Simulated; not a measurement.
## Run report: AlGa32As16P15, geometry relaxation (part 3 of 3)

The same run, continued: AlGa32As16P15 (defect cell, 64 atoms in the cell); DFT PBE, scalar-relativistic, plane waves, PAW, spin-polarised; cutoff 420 eV, 2×1×1 k-mesh, Gaussian smearing of 0.05 eV, collinear spins. The structure derives from a Materials Project entry.

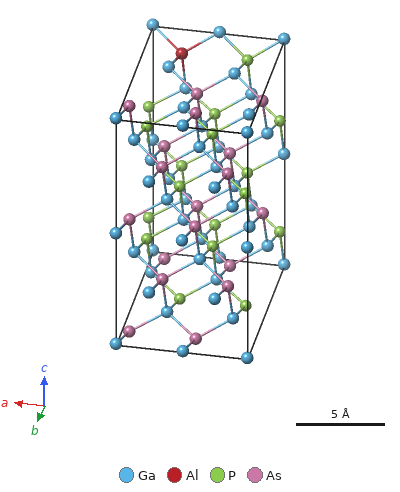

Fig. 1: The geometry at step 3 of the log (ball-and-stick view of the cell of the calculation, seen at an oblique angle).

## Trajectory as extended XYZ (Å, eV, eV/Å), 3 of the 5 frames kept, from step=1 to step=5
```
64
Lattice="-7.8604 0.0000 0.0000 1.9651 1.1346 -12.8345 0.0000 -13.6147 0.0000" Properties=species:S:1:pos:R:3:forces:R:3 step=1 energy=-210647.21306
Ga   -3.9302  -11.3456   -6.4643    0.0672   0.0306   0.0088
Ga    0.0000  -11.3456   -6.4643   -0.0547   0.0090  -0.0299
Ga   -1.9651   -7.9419   -6.4643   -0.0061  -0.0490  -0.0344
Ga   -1.9651  -10.2110   -0.0471    0.0231   0.0956  -0.1017
Ga   -5.8953   -7.9419   -6.4643    0.0189  -0.0280  -0.0376
Ga   -5.8726  -10.2270   -0.0301   -0.1599   0.6918  -0.1685
Ga    0.0000   -4.5382   -6.4643    0.0202  -0.0376  -0.0203
Ga    0.0000   -6.8073   -0.0471   -0.0771  -0.0943  -0.1410
Ga   -3.9302   -4.5382   -6.4643   -0.0058  -0.0480  -0.0204
Ga   -3.9302   -6.8073   -0.0471    0.1038  -0.0881  -0.1297
Ga   -5.8953   -1.1346   -6.4643   -0.0045  -0.0591  -0.0177
Ga   -5.8953   -3.4037   -0.0471    0.0064  -0.0038  -0.0790
Ga   -1.9651   -1.1346   -6.4643    0.0158  -0.0078  -0.0200
Ga   -1.9651   -3.4037   -0.0471    0.0178  -0.1379  -0.1250
Ga   -3.8921    0.0136   -0.0395    0.2571  -0.7647   0.2106
Ga    0.0269    0.0072   -0.0770   -0.4909  -0.5928   0.4324
Ga   -5.9195  -12.5156   -3.1479    0.2052   0.3337  -0.5767
Ga   -1.9651  -12.4801   -3.1607   -0.0292   0.0109   0.0248
Ga   -3.9302   -9.0765   -3.1607    0.0059  -0.0871   0.1246
Ga   -1.9651  -10.2110   -9.5779   -0.0222   0.0122   0.0779
Ga    0.0000   -9.0765   -3.1607    0.0149  -0.0601   0.1439
Ga   -5.8953  -10.2110   -9.5779    0.0370  -0.0245   0.0425
Ga   -1.9651   -5.6728   -3.1607    0.0138  -0.0318   0.1311
Ga    0.0000   -6.8073   -9.5779    0.0053  -0.0361   0.0693
Ga   -5.8953   -5.6728   -3.1607    0.0024  -0.0236   0.0753
Ga   -3.9302   -6.8073   -9.5779    0.0084  -0.0779   0.1208
Ga    0.0000   -2.2691   -3.1607    0.0278  -0.0325   0.0956
Ga   -5.8953   -3.4037   -9.5779    0.0252  -0.0611   0.1027
Ga   -3.9302   -2.2691   -3.1607   -0.0051  -0.0068   0.1006
Ga   -1.9651   -3.4037   -9.5779   -0.0037  -0.0587   0.0958
Ga   -3.9302    0.0000   -9.5779   -0.0253  -0.0307   0.0826
Ga    0.0000    0.0000   -9.5779    0.0427  -0.0509   0.1666
Al   -5.8653  -12.4599   -0.7967   -0.0050   0.1407   0.0452
P    -1.9651  -12.4801   -0.8018    0.1909   0.1461  -0.0483
P    -3.9302   -9.0765   -0.8018    0.0581   0.2897   0.1351
P    -1.9651  -10.2110   -7.2191    0.0107   0.0336  -0.0451
P     0.0000   -9.0765   -0.8018    0.0945   0.1627   0.1813
P    -5.8953  -10.2110   -7.2191   -0.0159   0.0122   0.0612
P    -1.9651   -5.6728   -0.8018   -0.0184   0.1039   0.0473
P     0.0000   -6.8073   -7.2191   -0.0079   0.0297   0.0150
P    -5.8953   -5.6728   -0.8018   -0.0115  -0.0007   0.0449
P    -3.9302   -6.8073   -7.2191   -0.0110   0.0720   0.0599
P     0.0000   -2.2691   -0.8018   -0.1866  -0.0694   0.0694
P    -5.8953   -3.4037   -7.2191   -0.0074   0.0076  -0.0289
P    -3.9302   -2.2691   -0.8018    0.1577   0.0395   0.1121
P    -1.9651   -3.4037   -7.2191   -0.0133   0.0315   0.0181
P    -3.9302    0.0000   -7.2191   -0.0126   0.0117   0.0547
P     0.0000    0.0000   -7.2191   -0.0017   0.0061   0.1022
As   -5.8953  -12.4801  -10.4293   -0.1285   0.0076  -0.1709
As   -1.9651  -12.4801  -10.4293    0.1330   0.0122   0.0046
As   -3.9302   -9.0764  -10.4293    0.0001   0.1751   0.1817
As   -3.9302  -11.3456   -4.0121   -0.2080  -0.0946  -0.1804
As    0.0000   -9.0764  -10.4293   -0.0016   0.0073  -0.0543
As    0.0000  -11.3456   -4.0121    0.0193   0.0132  -0.2182
As   -1.9651   -5.6728  -10.4293   -0.0140   0.0320  -0.0669
As   -1.9651   -7.9419   -4.0121   -0.0065   0.0454  -0.0950
As   -5.8953   -5.6728  -10.4293    0.0058   0.0278  -0.0709
As   -5.8953   -7.9419   -4.0121   -0.0089   0.0346  -0.0643
As    0.0000   -2.2691  -10.4293   -0.0087   0.0808  -0.0998
As    0.0000   -4.5382   -4.0121   -0.0032   0.0202  -0.0862
As   -3.9302   -2.2691  -10.4293   -0.0055   0.0449  -0.0644
As   -3.9302   -4.5382   -4.0121   -0.0070   0.0284  -0.0829
As   -5.8953   -1.1346   -4.0121   -0.0077  -0.1681  -0.3110
As   -1.9651   -1.1346   -4.0121   -0.0135   0.0256  -0.0494
64
Lattice="-7.8604 0.0000 0.0000 1.9651 1.1346 -12.8345 0.0000 -13.6147 0.0000" Properties=species:S:1:pos:R:3:forces:R:3 step=3 energy=-210647.44914
Ga   -3.9126  -11.3274   -6.5046   -0.0032  -0.0020  -0.0244
Ga   -0.0121  -11.3255   -6.4967    0.0023   0.0051  -0.0202
Ga   -1.9627   -7.9404   -6.4813    0.0016   0.0108   0.0046
Ga   -1.9604  -10.1943   -0.0726   -0.0038  -0.0298   0.0335
Ga   -5.8956   -7.9422   -6.4718   -0.0011   0.0046  -0.0060
Ga   -5.8901  -10.1269   -0.0797   -0.0065   0.0429  -0.0662
Ga    0.0012   -4.5447   -6.4688   -0.0017   0.0054   0.0016
Ga   -0.0107   -6.7904   -0.0631    0.0015   0.0201   0.0009
Ga   -3.9311   -4.5347   -6.4542    0.0005   0.0127  -0.0042
Ga   -3.9168   -6.7878   -0.0565   -0.0013   0.0088   0.0037
Ga   -5.8875   -1.1555   -6.4614   -0.0002   0.0140  -0.0242
Ga   -5.8985   -3.4206   -0.0450   -0.0027  -0.0090   0.0182
Ga   -1.9723   -1.1404   -6.4322   -0.0009   0.0007  -0.0088
Ga   -1.9675   -3.4582   -0.0336    0.0016  -0.0118   0.0011
Ga   -3.8818   -0.0915   -0.0076   -0.0631  -0.0100  -0.0055
Ga   -0.0269   -0.0952   -0.0020    0.0131  -0.0061  -0.0036
Ga   -5.8951  -12.4596   -3.2190    0.0041   0.0751  -0.0783
Ga   -1.9680  -12.4675   -3.1610    0.0154  -0.0263   0.0093
Ga   -3.9250   -9.0786   -3.1607    0.0088   0.0244  -0.0206
Ga   -1.9686  -10.1961   -9.6191   -0.0032  -0.0044  -0.0393
Ga    0.0005   -9.0726   -3.1587   -0.0085   0.0169  -0.0309
Ga   -5.8848  -10.2005   -9.5929    0.0025   0.0026  -0.0269
Ga   -1.9632   -5.6748   -3.1641    0.0009   0.0086  -0.0259
Ga    0.0037   -6.8108   -9.5853   -0.0037   0.0236  -0.0064
Ga   -5.8934   -5.6756   -3.1568   -0.0001   0.0161  -0.0062
Ga   -3.9274   -6.7945   -9.5551    0.0042   0.0391  -0.0038
Ga    0.0056   -2.2732   -3.1438    0.0017   0.0197  -0.0113
Ga   -5.8883   -3.4150   -9.5751   -0.0087   0.0217  -0.0104
Ga   -3.9335   -2.2673   -3.1354   -0.0048   0.0211  -0.0042
Ga   -1.9663   -3.4085   -9.5572    0.0102   0.0074  -0.0102
Ga   -3.9291   -0.0008   -9.5571    0.0071   0.0044  -0.0133
Ga    0.0016   -0.0277   -9.4985   -0.0080   0.0040   0.0177
Al   -5.8936  -12.4482   -0.7884    0.0048  -0.0469   0.0650
P    -1.9609  -12.4859   -0.7947    0.0219   0.0200  -0.0180
P    -3.9110   -9.0253   -0.8043   -0.0218  -0.0330   0.0045
P    -1.9620  -10.1921   -7.2677   -0.0109  -0.0092   0.0148
P    -0.0122   -9.0290   -0.8049    0.0192  -0.0183   0.0104
P    -5.8940  -10.2053   -7.2332    0.0059   0.0005   0.0135
P    -1.9658   -5.6756   -0.8115   -0.0005  -0.0081   0.0176
P     0.0017   -6.8052   -7.2287    0.0034  -0.0061   0.0046
P    -5.8952   -5.6780   -0.7998   -0.0012  -0.0011  -0.0040
P    -3.9317   -6.7943   -7.2034   -0.0051  -0.0214  -0.0061
P    -0.0278   -2.3280   -0.7856    0.0007   0.0243  -0.0023
P    -5.8945   -3.4136   -7.2238   -0.0004  -0.0086   0.0163
P    -3.9110   -2.3250   -0.7811    0.0132   0.0114  -0.0062
P    -1.9674   -3.4004   -7.2026    0.0017  -0.0061  -0.0017
P    -3.9301   -0.0007   -7.1999    0.0034   0.0028   0.0076
P    -0.0008   -0.0075   -7.1540   -0.0003  -0.0105  -0.0017
As   -5.9205  -12.4949  -10.3905   -0.0012   0.0047   0.0052
As   -1.9393  -12.4966  -10.3977    0.0054   0.0023   0.0100
As   -3.9317   -9.0411  -10.4472    0.0013  -0.0761  -0.0079
As   -3.9219  -11.3335   -4.0648   -0.0058  -0.0125   0.0339
As    0.0075   -9.0720  -10.4570    0.0010  -0.0023   0.0000
As   -0.0117  -11.3282   -4.0558    0.0117  -0.0203   0.0336
As   -1.9646   -5.6669  -10.4365    0.0017  -0.0115   0.0102
As   -1.9634   -7.9381   -4.0327   -0.0016  -0.0021   0.0108
As   -5.8903   -5.6737  -10.4452   -0.0025  -0.0159   0.0171
As   -5.8936   -7.9400   -4.0212    0.0024  -0.0220   0.0138
As    0.0008   -2.2710  -10.4187    0.0015  -0.0192   0.0124
As    0.0031   -4.5369   -4.0197    0.0109  -0.0026   0.0069
As   -3.9272   -2.2660  -10.4269   -0.0015  -0.0062   0.0018
As   -3.9311   -4.5301   -4.0091   -0.0098  -0.0157   0.0000
As   -5.8923   -1.1390   -4.0215    0.0015  -0.0052   0.0909
As   -1.9673   -1.1338   -3.9870   -0.0025   0.0047   0.0071
64
Lattice="-7.8604 0.0000 0.0000 1.9651 1.1346 -12.8345 0.0000 -13.6147 0.0000" Properties=species:S:1:pos:R:3:forces:R:3 step=5 energy=-210647.46010
Ga   -3.9113  -11.3271   -6.5109   -0.0037   0.0007   0.0033
Ga   -0.0156  -11.3239   -6.5078    0.0028   0.0007   0.0014
Ga   -1.9639   -7.9375   -6.4917    0.0004   0.0045   0.0002
Ga   -1.9624  -10.2050   -0.0671    0.0004   0.0019   0.0011
Ga   -5.8957   -7.9430   -6.4756   -0.0015   0.0032  -0.0003
Ga   -5.8989  -10.1201   -0.1274    0.0029  -0.0035   0.0045
Ga    0.0025   -4.5424   -6.4627    0.0005  -0.0029  -0.0010
Ga   -0.0118   -6.7885   -0.0606    0.0012   0.0033   0.0027
Ga   -3.9315   -4.5397   -6.4598   -0.0018   0.0008  -0.0004
Ga   -3.9179   -6.7940   -0.0579   -0.0029   0.0011   0.0028
Ga   -5.8848   -1.1500   -6.4326   -0.0014   0.0069   0.0060
Ga   -5.8986   -3.4280   -0.0366    0.0030   0.0039  -0.0032
Ga   -1.9740   -1.1448   -6.4292    0.0021   0.0001  -0.0059
Ga   -1.9649   -3.4689   -0.0255   -0.0011   0.0035   0.0092
Ga   -3.8922   -0.1060   -0.0030   -0.0003   0.0249  -0.0078
Ga   -0.0367   -0.1071    0.0120    0.0017   0.0154  -0.0165
Ga   -5.8853  -12.3973   -3.2252   -0.0115   0.0099   0.0138
Ga   -1.9585  -12.4759   -3.1565   -0.0032   0.0069  -0.0008
Ga   -3.9115   -9.0591   -3.1711    0.0036   0.0018  -0.0002
Ga   -1.9679  -10.2040   -9.6356   -0.0028   0.0002   0.0025
Ga   -0.0116   -9.0557   -3.1720   -0.0033   0.0029  -0.0005
Ga   -5.8862  -10.2079   -9.6019    0.0017  -0.0008   0.0055
Ga   -1.9603   -5.6493   -3.1671    0.0002   0.0045   0.0030
Ga    0.0038   -6.8057   -9.5855    0.0010  -0.0029   0.0037
Ga   -5.8920   -5.6746   -3.1570    0.0017  -0.0047  -0.0005
Ga   -3.9285   -6.8159   -9.5735   -0.0021  -0.0084  -0.0048
Ga    0.0097   -2.2567   -3.1341    0.0056  -0.0058   0.0024
Ga   -5.8852   -3.4154   -9.5632   -0.0011   0.0013   0.0012
Ga   -3.9356   -2.2613   -3.1269   -0.0076  -0.0060   0.0023
Ga   -1.9673   -3.4178   -9.5558    0.0004  -0.0012  -0.0001
Ga   -3.9277   -0.0031   -9.5522   -0.0013   0.0006  -0.0026
Ga    0.0005   -0.0435   -9.4834    0.0013  -0.0080  -0.0101
Al   -5.9019  -12.4684   -0.7796    0.0042  -0.0113  -0.0028
P    -1.9629  -12.4925   -0.7925   -0.0017  -0.0168   0.0127
P    -3.9082   -9.0311   -0.8139   -0.0017  -0.0051  -0.0011
P    -1.9658  -10.1907   -7.2800    0.0025  -0.0032   0.0020
P    -0.0239   -9.0261   -0.8154   -0.0003  -0.0089  -0.0015
P    -5.8930  -10.2060   -7.2380   -0.0016  -0.0048  -0.0080
P    -1.9677   -5.6807   -0.8116    0.0020  -0.0041  -0.0077
P     0.0032   -6.8022   -7.2289   -0.0004  -0.0025  -0.0012
P    -5.8951   -5.6825   -0.8000   -0.0008   0.0007   0.0007
P    -3.9348   -6.8013   -7.2187    0.0018  -0.0027  -0.0009
P    -0.0288   -2.3330   -0.7774   -0.0060  -0.0050   0.0027
P    -5.8938   -3.4080   -7.2103    0.0037  -0.0037   0.0021
P    -3.9074   -2.3366   -0.7744    0.0042  -0.0073   0.0002
P    -1.9670   -3.4048   -7.2017   -0.0025  -0.0020   0.0037
P    -3.9304   -0.0028   -7.1933   -0.0001   0.0052   0.0021
P     0.0004   -0.0142   -7.1421    0.0003   0.0089   0.0105
As   -5.9268  -12.5065  -10.3813   -0.0052   0.0040   0.0170
As   -1.9329  -12.5090  -10.3928    0.0067   0.0009   0.0093
As   -3.9334   -9.0702  -10.4817    0.0017   0.0059  -0.0129
As   -3.8990  -11.3170   -4.0673    0.0150  -0.0066  -0.0078
As    0.0083   -9.0695  -10.4552    0.0001  -0.0007  -0.0040
As   -0.0187  -11.3145   -4.0621   -0.0051  -0.0138  -0.0020
As   -1.9678   -5.6754  -10.4383   -0.0027  -0.0003  -0.0041
As   -1.9627   -7.9082   -4.0446    0.0014  -0.0127  -0.0016
As   -5.8882   -5.6754  -10.4413    0.0047   0.0004  -0.0043
As   -5.8926   -7.9402   -4.0237   -0.0023   0.0040  -0.0012
As    0.0017   -2.2850  -10.4106    0.0003   0.0104  -0.0031
As    0.0139   -4.5204   -4.0142   -0.0100   0.0022  -0.0013
As   -3.9261   -2.2692  -10.4198   -0.0005  -0.0034  -0.0016
As   -3.9373   -4.5232   -4.0133    0.0058   0.0054   0.0030
As   -5.8882   -1.1038   -3.9802   -0.0020   0.0084  -0.0099
As   -1.9688   -1.1372   -3.9845    0.0037   0.0039   0.0002
```

This output came from the following input.

## Input
```yaml
crystal:
  lattice:
    - [-7.860437, 1.0e-06, 1.0e-06]
    - [1.965109, 1.134556, -12.83453]
    - [1.0e-06, -13.614677, 0.0]
  atoms:
    - { symbol: Ga, position: [0.625917, 0.503668, 0.875306] }
    - { symbol: Ga, position: [0.125917, 0.503668, 0.875306] }
    - { symbol: Ga, position: [0.375917, 0.503668, 0.625306] }
    - { symbol: Ga, position: [0.250917, 0.003668, 0.750306] }
    - { symbol: Ga, position: [0.875917, 0.503668, 0.625306] }
    - { symbol: Ga, position: [0.7476923511, 0.0023439005, 0.7513700423], spin: 0.5 }
    - { symbol: Ga, position: [0.125917, 0.503668, 0.375306] }
    - { symbol: Ga, position: [0.000917, 0.003668, 0.500306] }
    - { symbol: Ga, position: [0.625917, 0.503668, 0.375306] }
    - { symbol: Ga, position: [0.500917, 0.003668, 0.500306] }
    - { symbol: Ga, position: [0.875917, 0.503668, 0.125306] }
    - { symbol: Ga, position: [0.750917, 0.003668, 0.250306] }
    - { symbol: Ga, position: [0.375917, 0.503668, 0.125306] }
    - { symbol: Ga, position: [0.250917, 0.003668, 0.250306] }
    - { symbol: Ga, position: [0.4959197362, 0.0030770759, -0.0007395093], spin: 0.5 }
    - { symbol: Ga, position: [-0.0019195283, 0.0059986261, -2.97571e-05], spin: 0.5 }
    - { symbol: Ga, position: [0.8143873878, 0.2452714055, 0.9397132209], spin: 0.5 }
    - { symbol: Ga, position: [0.311566, 0.246264, 0.937189] }
    - { symbol: Ga, position: [0.561566, 0.246264, 0.687189] }
    - { symbol: Ga, position: [0.436566, 0.746264, 0.812189] }
    - { symbol: Ga, position: [0.061566, 0.246264, 0.687189] }
    - { symbol: Ga, position: [0.936566, 0.746264, 0.812189] }
    - { symbol: Ga, position: [0.311566, 0.246264, 0.437189] }
    - { symbol: Ga, position: [0.186566, 0.746264, 0.562189] }
    - { symbol: Ga, position: [0.811566, 0.246264, 0.437189] }
    - { symbol: Ga, position: [0.686566, 0.746264, 0.562189] }
    - { symbol: Ga, position: [0.061566, 0.246264, 0.187189] }
    - { symbol: Ga, position: [0.936566, 0.746264, 0.312189] }
    - { symbol: Ga, position: [0.561566, 0.246264, 0.187189] }
    - { symbol: Ga, position: [0.436566, 0.746264, 0.312189] }
    - { symbol: Ga, position: [0.686566, 0.746264, 0.062189] }
    - { symbol: Ga, position: [0.186566, 0.746264, 0.062189] }
    - { symbol: Al, position: [0.7616987135, 0.0620784656, 0.9203565883], spin: 0.5 }
    - { symbol: P, position: [0.265618, 0.062472, 0.921873] }
    - { symbol: P, position: [0.515618, 0.062472, 0.671873] }
    - { symbol: P, position: [0.390618, 0.562472, 0.796873] }
    - { symbol: P, position: [0.015618, 0.062472, 0.671873] }
    - { symbol: P, position: [0.890618, 0.562472, 0.796873] }
    - { symbol: P, position: [0.265618, 0.062472, 0.421873] }
    - { symbol: P, position: [0.140618, 0.562472, 0.546873] }
    - { symbol: P, position: [0.765618, 0.062472, 0.421873] }
    - { symbol: P, position: [0.640618, 0.562472, 0.546873] }
    - { symbol: P, position: [0.015618, 0.062472, 0.171873] }
    - { symbol: P, position: [0.890618, 0.562472, 0.296873] }
    - { symbol: P, position: [0.515618, 0.062472, 0.171873] }
    - { symbol: P, position: [0.390618, 0.562472, 0.296873] }
    - { symbol: P, position: [0.640618, 0.562472, 0.046873] }
    - { symbol: P, position: [0.140618, 0.562472, 0.046873] }
    - { symbol: As, position: [0.95315, 0.812599, 0.984383] }
    - { symbol: As, position: [0.45315, 0.812599, 0.984383] }
    - { symbol: As, position: [0.70315, 0.812599, 0.734383] }
    - { symbol: As, position: [0.57815, 0.312599, 0.859383] }
    - { symbol: As, position: [0.20315, 0.812599, 0.734383] }
    - { symbol: As, position: [0.07815, 0.312599, 0.859383] }
    - { symbol: As, position: [0.45315, 0.812599, 0.484383] }
    - { symbol: As, position: [0.32815, 0.312599, 0.609383] }
    - { symbol: As, position: [0.95315, 0.812599, 0.484383] }
    - { symbol: As, position: [0.82815, 0.312599, 0.609383] }
    - { symbol: As, position: [0.20315, 0.812599, 0.234383] }
    - { symbol: As, position: [0.07815, 0.312599, 0.359383] }
    - { symbol: As, position: [0.70315, 0.812599, 0.234383] }
    - { symbol: As, position: [0.57815, 0.312599, 0.359383] }
    - { symbol: As, position: [0.82815, 0.312599, 0.109383] }
    - { symbol: As, position: [0.32815, 0.312599, 0.109383] }
magnetization:
  spin_polarized: true
basis:
  ecutwfc: 420
  fft_grid_basis: typed
kpoints:
  mp_grid: { grid: [2, 1, 1] }
hamiltonian:
  xc: pbe
  pseudopotentials: { kind: paw }
scf:
  occupations: { method: gaussian, width: 0.05 }
output:
  forces: true
  stress: false
  eigenvalues: false
  bader: false
  write_density: false
  volumetric_format: npy
  populations: true
relax:
  adjacent_minimum: "off"
  max_steps: 30
  f_tol: 0.05
```

Run as:
```bash
dft run input.yaml --threads 8 --pin off --max-ram 16384MiB --backend cpu --events-out ev --progress --plain --runs-dir out
```

## Summary

| quantity | value |
| --- | --- |
| outcome | converged |
| electrons treated | 734 |
| free energy | −210647.4601 eV |
| Fermi energy | 7.934 eV |
| net moment of the cell | 0.00 μB |
| integrated absolute moment | 0.00 μB |
| final volume | 1373.52 Å³ |
| largest force (length of the vector) at the end | 0.026 eV/Å |
| hardware | 8 threads of Arm Neoverse V1, 24 GiB of memory available, shared host |
| wall time | 5.7 min (CPU time 43 min) |
| peak memory | 9.1 GiB |

## Notes

The electronic state found may not be the lowest one. Notes on the run: a screening estimate came out negative during mixing; starting moments were lost or changed. The k-point mesh may be coarse for a cell of this size, so the results may not be converged.
